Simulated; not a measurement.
# Run report: Al, single-point calculation

System: Al (1 atom in the cell).
Method: DFT r2SCAN, scalar-relativistic, plane waves, PAW, no spin polarisation.

The structure derives from a Materials Project entry. It belongs to a series of runs on one base structure; here: volume × 1.10. Figures and captions count atoms from 1; the log counts them from 0 in places.

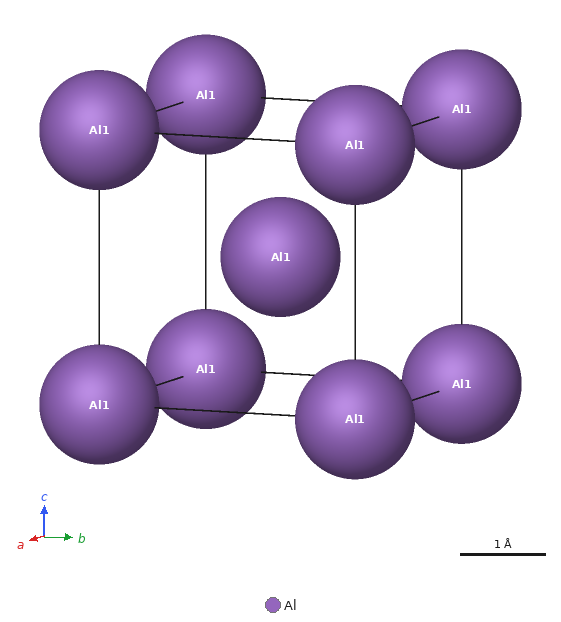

The structure (spheres-only view of the cell 2 times as large as that of the calculation, set on its symmetry axes, seen slightly off an axis; atoms are numbered from 1 in the order of the input).

### Input file
```yaml
crystal:
  lattice:
    - [-1.6458349773, 1.6458349773, 1.6458349773]
    - [1.6458349773, -1.6458349773, 1.6458349773]
    - [1.6458349773, 1.6458349773, -1.6458349773]
  atoms:
    - { symbol: Al, position: [0.0, 0.0, 0.0] }
basis:
  ecutwfc: 500
kpoints:
  mp_grid: { grid: [18, 18, 18] }
hamiltonian:
  xc: r2scan
scf:
  occupations: { method: gaussian, width: 0.1 }
output:
  forces: true
  stress: true
  eigenvalues: true
  write_density: true
  write_potential: true
  elf: true
  volumetric_format: npy
```

Machine: 1 thread of Intel Xeon (Sapphire Rapids), 192 GiB of memory available, shared host.

Launch command:
```bash
dft run input.yaml --threads 1 --pin off --max-ram 2560MiB --backend cpu --events-out ev --progress --plain --runs-dir out
```

### Log
```
Engine: dft, x86_64-unknown-linux-gnu
Pseudopotentials: kind: paw
Pseudopotential: Al, paw, valence charge 3, recommended cutoff 500 eV (meta_gga), Al.paw
Functional definition: r2SCAN
  parameter k0 = 0.174
  parameter k1 = 0.065
  parameter a1 = 4.9479
  exchange = r2scan_x(k0 = k0, k1 = k1, a1 = a1)
  correlation = r2scan_c
Crystal: 1 atoms, lattice volume = 17.833 Å³
Basis set: ecut = 500 eV, 459 PW (Γ), exchange–correlation on 96×96×96 points (64 copies of the dense FFT grid, shifted against one another)
Bands: 6, of which v1, the nominal top of the filled ones, is band 2 counted from 1 (1 counted from 0)
Symmetry: 48 space group operations
Space group: Im-3m (ITA 229), of the structure as read, at distance tolerance 2.6e-5 Å
k-points: 195 of 5832
Non-local potential: Al, projectors of the file, l = 0: 2, l = 1: 2, l = 2: 1
PAW form: soft (Blöchl's): semilocal exchange-correlation on the pseudo side does not see the compensation charge
PAW frozen core: Al, regenerated for the run's functional (the file was generated under x = pbe(κ = 0.804, μ = 0.2195149727645171), c = pbe(β = 0.06672455060314922))
PAW one-centre angular grid: Al, 302 points (default); XC on 160 Gauss nodes
Initial density: superposition of atomic densities (neutral atoms: chi_scale 0, normalization atom), corrected by the library's trained network
Initial wavefunctions: pseudopotential atomic-orbital guess
Functional: x = r2scan, c = r2scan; τ floored in thin density (d = 2e-4 eV/Å³)
SCF iter   1: F=—  HF=-540.257714 eV  |F-HF|=—  |Δ(HF+E_count)|=         —  Δρ=4.25e-3  dr2=3.87e-3  dr2_τ=2.81e-3  ethr=1.77e-3  ⟨swp⟩=4.6  Hψ=10397  notcnv=0
preconditioner: auto → none  [metal: Δε(μ)=0.075 eV  Ē_g=13.478 eV  σ=0.100 eV  W_gap=0.37  n_scr=0 (ndim 8)  ℏωp=15.2 eV  f_vac=0.000  D(μ)=0.31/eV (n_scr^D=0)]
SCF iter   2: F=—  HF=-540.264461 eV  |F-HF|=—  |Δ(HF+E_count)|=   6.75e-3  Δρ=2.74e-3  dr2=1.59e-3  dr2_τ=2.79e-6  ethr=1.29e-4  ⟨swp⟩=2.6  Hψ=3211  notcnv=0  defer=40
SCF iter   3: F=—  HF=-540.264290 eV  |F-HF|=—  |Δ(HF+E_count)|=   1.71e-4  Δρ=1.07e-3  dr2=2.34e-4  dr2_τ=2.31e-7  ethr=5.31e-5  ⟨swp⟩=1.0  Hψ=1091  notcnv=0  defer=40
SCF iter   4: F=—  HF=-540.264270 eV  |F-HF|=—  |Δ(HF+E_count)|=   2.04e-5  Δρ=3.35e-4  dr2=2.23e-5  dr2_τ=1.42e-8  ethr=7.81e-6  ⟨swp⟩=1.0  Hψ=1091  notcnv=0  defer=40
SCF iter   5: F=—  HF=-540.264269 eV  |F-HF|=—  |Δ(HF+E_count)|=   1.04e-6  Δρ=6.14e-5  dr2=7.33e-7  dr2_τ=4.15e-10  ethr=7.44e-7  ⟨swp⟩=1.0  Hψ=1091  notcnv=0  defer=40
SCF iter   6: F=-540.264269 eV  HF=-540.264269 eV  |F-HF|=5.57e-12  |Δ(HF+E_count)|=   5.07e-9  Δρ=5.54e-6  dr2=5.80e-9  dr2_τ=4.05e-12  ethr=3.33e-9  ⟨swp⟩=8.1  Hψ=6689  notcnv=0
SCF 1 converged in 6 iterations: F = -540.264269 eV  dr2 = 5.80e-9
  greatest PAW one-centre occupation: 0.450 electrons in one spin orbital (limit 2), on the Al atom at site 0 (counted from 0), in its partial waves of l = 0
SCF converged after 6 iterations
Free energy (F): -540.264269 eV
Harris-Foulkes:  -540.264269 eV  (|F-HF|=5.57e-12)
Internal energy: -540.262621 eV  (E = F + TS)
E sigma→0 (E₀):  -540.263445 eV
Entropy (-TS):   -0.001648 eV (-1.648 meV/atom)
Fermi energy:    7.202339 eV
--- Per-component energies (eV) ---
  E_band       = 8.135955
  E_kinetic    = 21.728525
  E_local      = 9.110155  (includes V_loc(G=0)·N_el)
  E_nonlocal   = 9.589502
  E_hartree    = 0.061200
  E_xc         = -36.111053
  E_vxc        = -30.394403  (∫ρ·V_xc dr)
  E_paw        = -472.940450  (= ΣΔE_a)
  E_vpaw       = -3.258902  (= ΣTr[D̂ρ^β])
  E_aug_tail   = -0.000001  (compensation charges beyond the density's cutoff)
  E_vtau       = 1.238683  (kinetic-family band-sum trace: ∫τ·v_τ [+ j·A + Jᵃ·Aᵃ] dr)
  E_ewald      = -71.640391
  E_core_change = -0.060108  (= ΣΔE_core)
  E_smearing   = -0.001648  (= −TS)
  E_closure    = 0.000000  (closes the sum)
  Σ components = -540.264269   (vs F -540.264269, Δ=0.00e0)
--- Forces (eV/Å), atoms counted from 1 ---
  atom   1  Al     0.00000000     0.00000000     0.00000000
  max |Σ_I F_I| component: 3.45e-34 eV/Å
--- Stress (GPa, compression-positive) ---
       -6.328260       0.000000      -0.000000
       -0.000000      -6.328260       0.000000
        0.000000      -0.000000      -6.328260
  P = ⅓ Tr σ = -6.3283 GPa (-63.283 kbar)
--- Band table (eV; the first three rows and the last of 195) ---
  k-point 0: bands = ["-4.1224", "20.7337", "20.7337", "20.7337", "21.9657", "21.9657"]
  k-point 1: bands = ["-4.0324", "19.5041", "19.9693", "20.3627", "21.6213", "22.5129"]
  k-point 2: bands = ["-3.7629", "17.3387", "18.9391", "19.5402", "20.8468", "22.0221"]
  k-point 194: bands = ["9.0730", "9.0730", "9.0730", "10.2934", "10.2934", "12.7255"]
```

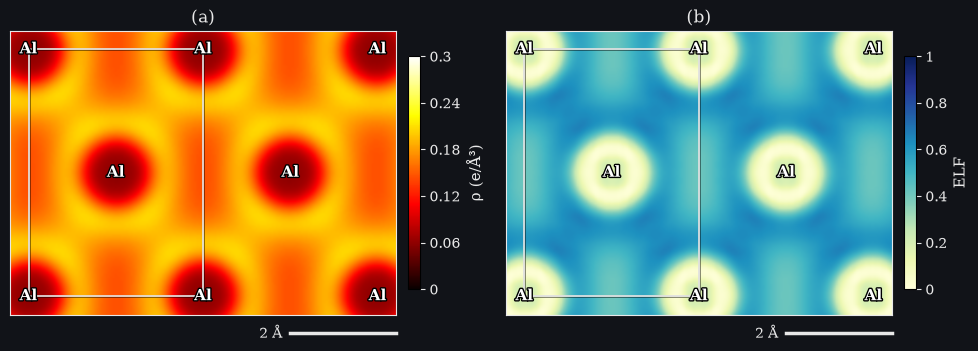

(a) valence pseudo-density; (b) ELF on the (110) plane of the conventional cell. Atoms in the plane: Al. Al–Al (2.85 Å): ρ is about 0.19 e/Å³ halfway; the ELF is about 0.65 at the midpoint, which marks nearly free electrons, as in a simple metal. Away from the nuclei the density in this plane falls to 0.15 e/Å³ at its lowest. In a PAW calculation such maps are meaningful between the atoms, not at the nuclei.

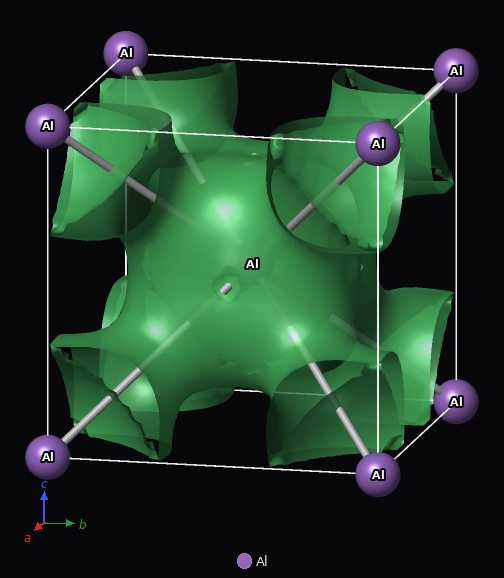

Isosurface of the ELF at 0.55 (green), seen slightly off an axis. Core shells and regions of very low density are left out. Sticks mark near contacts. The outline is the cell set on symmetry axes. Along the contacts the grid gives the following. Al–Al (2.85 Å): the ELF peaks at about 0.65 between the atoms.

### Results in brief

```json
{"quantity": "outcome", "value": "converged"}
{"quantity": "space group (tolerance 0.01 Å)", "value": "Im-3m (229)"}
{"quantity": "electrons treated", "value": "3"}
{"quantity": "free energy", "value": "−540.2643 eV"}
{"quantity": "Fermi energy", "value": "7.202 eV"}
{"quantity": "gap on the k-point mesh", "value": "none (metallic)"}
{"quantity": "pressure", "value": "−6.33 GPa"}
{"quantity": "largest force (length of the vector)", "value": "under 0.001 eV/Å"}
{"quantity": "wall time", "value": "3.6 s"}
{"quantity": "peak memory", "value": "0.39 GiB"}
```

### Notes

The cell is under a tension of 6.3 GPa at this level, so it is not at its volume of zero pressure.
